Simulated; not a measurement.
**What a change does: single-point calculation on HfS**

System: HfS (P-6m2, 2 atoms in the cell).
Method of the first run: DFT PBE, scalar-relativistic, plane waves, PAW, no spin polarisation.

The structure derives from a Materials Project entry. Text and figures count atoms from 1; the logs count them from 0 in places.

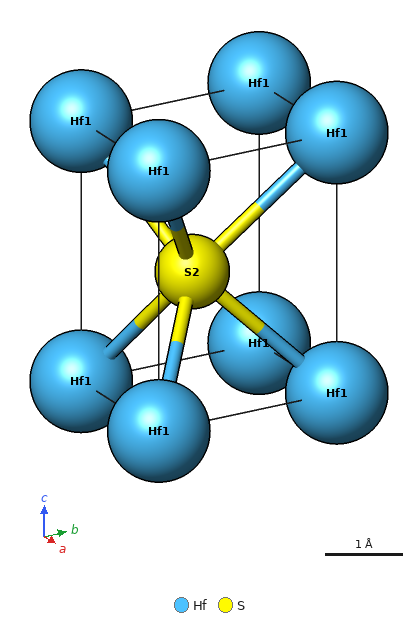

The structure (ball-and-stick view of the cell of the calculation, seen slightly off an axis; atoms are numbered from 1 in the order of the input). Near neighbours in the crystal (not all of them lie inside the picture): Hf has 6 S at 2.61 Å; S has 6 Hf at 2.61 Å.

**The input, the first run**
```yaml
crystal:
  lattice:
    - [3.4044916138, 0.0, 0.0]
    - [-1.7022458069, 2.9483762245, 0.0]
    - [0.0, 0.0, 3.448782605]
  atoms:
    - { symbol: Hf, position: [0.0, 0.0, 0.0] }
    - { symbol: S, position: [0.66666667, 0.33333333, 0.5] }
basis:
  ecutwfc: 420
kpoints:
  mp_grid: { grid: [15, 15, 12] }
hamiltonian:
  xc: pbe
scf:
  occupations: { method: gaussian, width: 0.1 }
output:
  forces: true
  stress: true
  eigenvalues: true
  write_density: true
  write_potential: true
  elf: true
  volumetric_format: npy
```

Launched with:
```bash
dft run input.yaml --threads 1 --pin off --max-ram 1331MiB --backend cpu --events-out ev --progress --plain --runs-dir out
```

Hardware: 1 thread of an Arm (aarch64) CPU, shared host.

**Output, shortened to warnings, some set-up lines, iterations and results (the first run)**
```
Basis set: ecut = 420 eV, 671 PW (Γ), exchange–correlation on 48×48×48 points (8 copies of the dense FFT grid, shifted against one another)
Symmetry: 12 space group operations
k-points: 189 of 2700 (time reversal used)
Initial density: superposition of atomic densities (neutral atoms: chi_scale 0, normalization atom), corrected by the library's trained network
[...]
SCF iter   1: F=—  HF=-16626.416729 eV  |F-HF|=—  |Δ(HF+E_count)|=         —  Δρ=5.44e-3  dr2=1.23e-2  ethr=1.77e-3  ⟨swp⟩=5.0  Hψ=16226  notcnv=0
SCF iter   2: F=—  HF=-16626.414889 eV  |F-HF|=—  |Δ(HF+E_count)|=   1.84e-3  Δρ=3.39e-3  dr2=5.20e-3  ethr=3.84e-5  ⟨swp⟩=1.1  Hψ=5321  notcnv=0
SCF iter   3: F=—  HF=-16626.414505 eV  |F-HF|=—  |Δ(HF+E_count)|=   3.85e-4  Δρ=1.55e-3  dr2=1.37e-3  ethr=1.63e-5  ⟨swp⟩=2.0  Hψ=6485  notcnv=0
SCF iter   4: F=—  HF=-16626.413754 eV  |F-HF|=—  |Δ(HF+E_count)|=   7.51e-4  Δρ=2.74e-4  dr2=1.18e-5  ethr=4.28e-6  ⟨swp⟩=2.0  Hψ=6735  notcnv=0
SCF iter   5: F=—  HF=-16626.413796 eV  |F-HF|=—  |Δ(HF+E_count)|=   4.21e-5  Δρ=4.37e-5  dr2=7.92e-7  ethr=3.70e-8  ⟨swp⟩=2.0  Hψ=6803  notcnv=0
SCF iter   6: F=—  HF=-16626.413795 eV  |F-HF|=—  |Δ(HF+E_count)|=   3.15e-7  Δρ=3.36e-5  dr2=5.41e-7  ethr=3.13e-10  ⟨swp⟩=9.6  Hψ=32667  notcnv=0
SCF iter   7: F=-16626.413795 eV  HF=-16626.413795 eV  |F-HF|=1.42e-8  |Δ(HF+E_count)|=   2.11e-7  Δρ=6.22e-6  dr2=1.08e-8  ethr=3.13e-10  ⟨swp⟩=6.0  Hψ=25264  notcnv=0
SCF 1 converged in 7 iterations: F = -16626.413795 eV  dr2 = 1.08e-8
SCF converged after 7 iterations
Free energy (F): -16626.413795 eV
Harris-Foulkes:  -16626.413795 eV  (|F-HF|=1.42e-8)
Internal energy: -16626.412863 eV  (E = F + TS)
E sigma→0 (E₀):  -16626.413329 eV
Entropy (-TS):   -0.000932 eV (-0.466 meV/atom)
Fermi energy:    18.342384 eV
--- Per-component energies (eV) ---
  E_band       = 28.879380
  E_kinetic    = 533.380480
  E_local      = -5709.942426  (includes V_loc(G=0)·N_el)
  E_nonlocal   = -1216.761225
  E_hartree    = 2678.751979
  E_xc         = -398.585074
  E_vxc        = -355.885245  (∫ρ·V_xc dr)
  E_paw        = -7526.930803  (= ΣΔE_a)
  E_vpaw       = 1420.585410  (= ΣTr[D̂ρ^β])
  E_aug_tail   = 0.000000  (compensation charges beyond the density's cutoff)
  E_ewald      = -4986.325794
  E_smearing   = -0.000932  (= −TS)
  E_closure    = 0.000000  (closes the sum)
  Σ components = -16626.413795   (vs F -16626.413795, Δ=0.00e0)
--- Forces (eV/Å), atoms counted from 1 ---
  atom   1  Hf     0.00000000     0.00000000     0.00000000
  atom   2  S     -0.00000000     0.00000000     0.00000000
  max |Σ_I F_I| component: 3.17e-16 eV/Å
--- Stress (GPa, compression-positive) ---
       -0.517695      -0.000000      -0.000000
       -0.000000      -0.517695       0.000000
       -0.000000       0.000000      -0.168389
  P = ⅓ Tr σ = -0.4013 GPa (-4.013 kbar)
```

For the second run the input was changed thus:
```diff
-    - [3.4044916138, 0.0, 0.0]
-    - [-1.7022458069, 2.9483762245, 0.0]
-    - [0.0, 0.0, 3.448782605]
+    - [3.4021558285, 0.0, 0.0]
+    - [-1.7010779143, 2.9829698801, 0.0]
+    - [0.0, 0.0, 3.4292016676]
-    - { symbol: Hf, position: [0.0, 0.0, 0.0] }
-    - { symbol: S, position: [0.66666667, 0.33333333, 0.5] }
+    - { symbol: Hf, position: [-0.0051165451, -0.0102330903, 0.0] }
+    - { symbol: S, position: [0.6717832151, 0.3435664203, 0.5] }
-  xc: pbe
+  xc: pbesol
```

How does the second run compare with the first run?

The total energies belong to different methods, so their difference says nothing on which is more stable or more accurate. The pressure goes from −0.40 to −6.43 GPa. The largest force goes from 0.000 to 0.521 eV/Å. The volume per atom goes from 17.31 to 17.40 Å³. The functional changes from PBE to PBEsol. The number of SCF iterations is the same. The irreducible k-points go from 189 to 448.

**Output, shortened to warnings, some set-up lines, iterations and results (the second run)**
```
Basis set: ecut = 420 eV, 671 PW (Γ), exchange–correlation on 48×48×48 points (8 copies of the dense FFT grid, shifted against one another)
Symmetry: 4 space group operations
k-points: 448 of 2700 (time reversal used)
Initial density: superposition of atomic densities (neutral atoms: chi_scale 0, normalization atom), corrected by the library's trained network
[...]
SCF iter   1: F=—  HF=-16486.176501 eV  |F-HF|=—  |Δ(HF+E_count)|=         —  Δρ=5.54e-3  dr2=1.40e-2  ethr=1.77e-3  ⟨swp⟩=5.0  Hψ=38535  notcnv=0
SCF iter   2: F=—  HF=-16486.174396 eV  |F-HF|=—  |Δ(HF+E_count)|=   2.10e-3  Δρ=3.53e-3  dr2=6.30e-3  ethr=4.37e-5  ⟨swp⟩=1.3  Hψ=13175  notcnv=0
SCF iter   3: F=—  HF=-16486.173337 eV  |F-HF|=—  |Δ(HF+E_count)|=   1.06e-3  Δρ=1.46e-3  dr2=9.54e-4  ethr=1.97e-5  ⟨swp⟩=2.0  Hψ=14341  notcnv=0
SCF iter   4: F=—  HF=-16486.172542 eV  |F-HF|=—  |Δ(HF+E_count)|=   7.94e-4  Δρ=3.60e-4  dr2=6.51e-5  ethr=2.98e-6  ⟨swp⟩=2.0  Hψ=16156  notcnv=0
SCF iter   5: F=—  HF=-16486.172541 eV  |F-HF|=—  |Δ(HF+E_count)|=   9.63e-7  Δρ=1.27e-4  dr2=2.58e-6  ethr=2.04e-7  ⟨swp⟩=2.0  Hψ=14269  notcnv=0
SCF iter   6: F=—  HF=-16486.172543 eV  |F-HF|=—  |Δ(HF+E_count)|=   1.99e-6  Δρ=1.44e-5  dr2=4.88e-8  ethr=3.13e-10  ⟨swp⟩=6.1  Hψ=61905  notcnv=0
SCF iter   7: F=-16486.172543 eV  HF=-16486.172543 eV  |F-HF|=4.87e-10  |Δ(HF+E_count)|=   2.32e-8  Δρ=3.04e-6  dr2=1.95e-9  ethr=1.52e-10  ⟨swp⟩=7.9  Hψ=57895  notcnv=0
SCF 1 converged in 7 iterations: F = -16486.172543 eV  dr2 = 1.95e-9
SCF converged after 7 iterations
Free energy (F): -16486.172543 eV
Harris-Foulkes:  -16486.172543 eV  (|F-HF|=4.87e-10)
Internal energy: -16486.171750 eV  (E = F + TS)
E sigma→0 (E₀):  -16486.172147 eV
Entropy (-TS):   -0.000793 eV (-0.397 meV/atom)
Fermi energy:    18.059512 eV
--- Per-component energies (eV) ---
  E_band       = 21.834218
  E_kinetic    = 532.776925
  E_local      = -5730.306472  (includes V_loc(G=0)·N_el)
  E_nonlocal   = -1211.075156
  E_hartree    = 2683.965870
  E_xc         = -395.053830
  E_vxc        = -355.221109  (∫ρ·V_xc dr)
  E_paw        = -7390.213257  (= ΣΔE_a)
  E_vpaw       = 1417.727814  (= ΣTr[D̂ρ^β])
  E_aug_tail   = 0.000000  (compensation charges beyond the density's cutoff)
  E_ewald      = -4977.578870
  E_core_change = 1.313041  (= ΣΔE_core)
  E_smearing   = -0.000793  (= −TS)
  E_closure    = -0.000000  (closes the sum)
  Σ components = -16486.172543   (vs F -16486.172543, Δ=0.00e0)
--- Forces (eV/Å), atoms counted from 1 ---
  atom   1  Hf    -0.00000000     0.52134774     0.00000000
  atom   2  S      0.00000000    -0.52132914     0.00000000
  max |Σ_I F_I| component: 1.86e-5 eV/Å
--- Stress (GPa, compression-positive) ---
       -7.102856      -0.000000       0.000000
       -0.000000      -6.541847       0.000000
        0.000000       0.000000      -5.658816
  P = ⅓ Tr σ = -6.4345 GPa (-64.345 kbar)
```

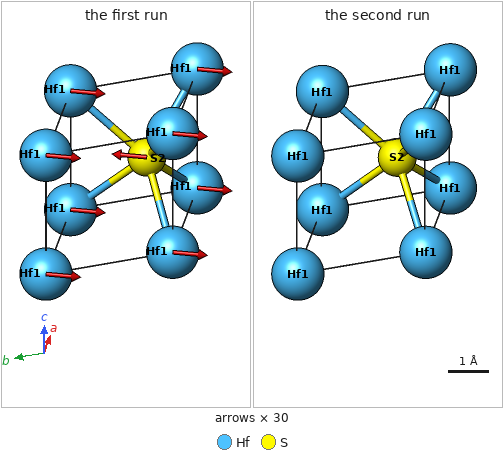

The two input geometries at one scale (ball-and-stick view of the cell of the calculation, seen at an oblique angle). The red arrows on the first give the shifts of the atoms relative to the cell, with their mean removed, magnified 30 times. The largest moves relative to the cell, 0.031 Å, are those of Hf1 and S2. Largest moves by element: Hf 0.031 Å, S 0.031 Å. (The mean shift of all atoms is removed.) The volume changes by +0.5 %, with a 3.404 → 3.402 Å (−0.1 %), b 3.404 → 3.434 Å (+0.9 %), c 3.449 → 3.429 Å (−0.6 %), γ 120.0° → 119.7°. Among the contacts that change: Hf1–S2 2.615 → 2.580 Å.

**The two runs side by side**

| quantity | the first run | the second run |
| --- | --- | --- |
| outcome | converged | converged |
| free energy per atom (eV) | −8313.2069 | −8243.0863 |
| energy per atom, smearing taken to zero (eV) | −8313.2067 | −8243.0861 |
| gap on the mesh (eV) | 0.00 | 0.00 |
| pressure (GPa) | −0.40 | −6.43 |
| volume per atom (Å³) | 17.31 | 17.40 |
| largest force (eV/Å) | 0.000 | 0.521 |
| SCF iterations | 7 | 7 |
| irreducible k-points | 189 | 448 |
| plane waves at Γ | 671 | 671 |
| wall time (shared host) | 22 s | 48 s |

For both runs: Spin–orbit coupling is left out, which matters for Hf. For the second run: The cell is under a tension of 6.4 GPa at this level, so it is not at its volume of zero pressure.
